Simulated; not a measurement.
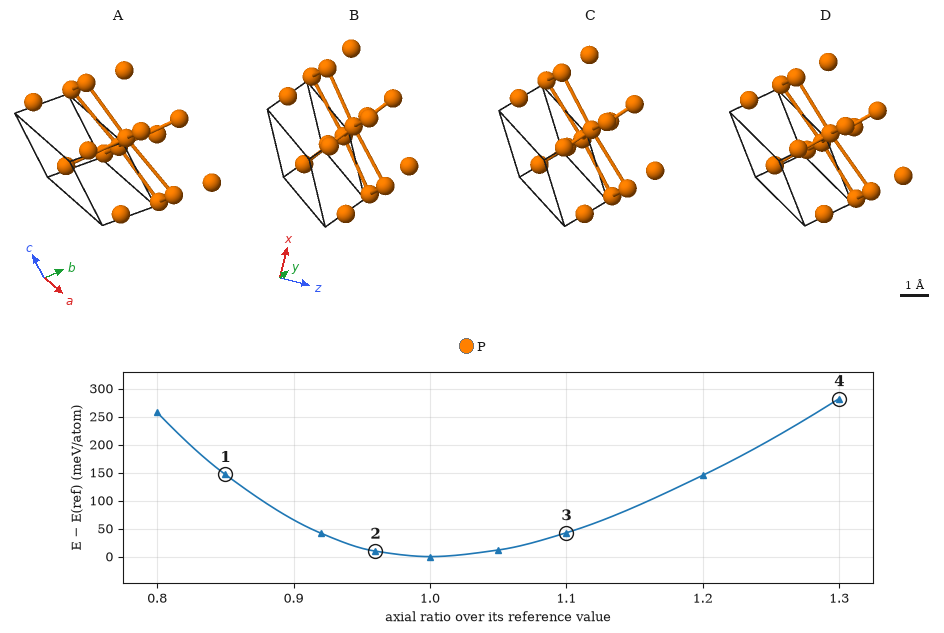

A crystal of P (Imma): the ratio of the cell's length along z to its lengths across, counted as 1 for the reference, is changed at fixed volume (a c/a path), with the atoms kept at their fractional coordinates. x, y and z are the Cartesian axes of the input. The frames are shuffled; the numbered points of the plot belong to them. The picture is a ball-and-stick view of the cell of the calculation, repeated 2 × 2 × 2 with one cell outlined, seen slightly off an axis.

These are results of DFT PBEsol+D3(BJ), scalar-relativistic, plane waves, PAW, not measurements. Set-up: plane-wave cutoff 420 eV; k-point mesh 28 × 28 × 28; occupations gaussian; smearing width 0.15 eV; no spin polarisation. Energies (free energies at the smearing named) are counted from the relaxed crystal.

Question: Match the frames to the points.

Answer: Point 1 is frame B (the relative ratio 0.85, 146.6 meV/atom); 2 is frame C (the relative ratio 0.96, 9.7 meV/atom); 3 is frame D (the relative ratio 1.10, 42.5 meV/atom); 4 is frame A (the relative ratio 1.30, 282.0 meV/atom). Of the computed points the lowest is at the relative ratio 1.00, 0.0 meV/atom. The end points stand at 257.4 meV/atom (0.80) and 282.0 meV/atom (1.30). The distortion keeps the space group Imma. At the relative ratio 1.30 the cell of the drawing goes a 3.391 → 3.364 Å, b 3.391 → 3.364 Å, c 3.391 → 3.364 Å, α 120.0° → 125.0°, β 90.0° → 98.5°, γ 120.0° → 106.2°.

Cost: 9 of the runs behind this (PBEsol+D3(BJ) single point; inputs of 2 atoms) took 22 to 33 s of wall time each (median 23 s), on one thread of Intel Xeon 6975P-C (Granite Rapids). Launch command: `dft run input.yaml --threads 1 --pin off --max-ram 2560MiB --backend cpu --events-out ev --progress --plain --runs-dir out`. The hosts were shared with other jobs. The program was a development build.
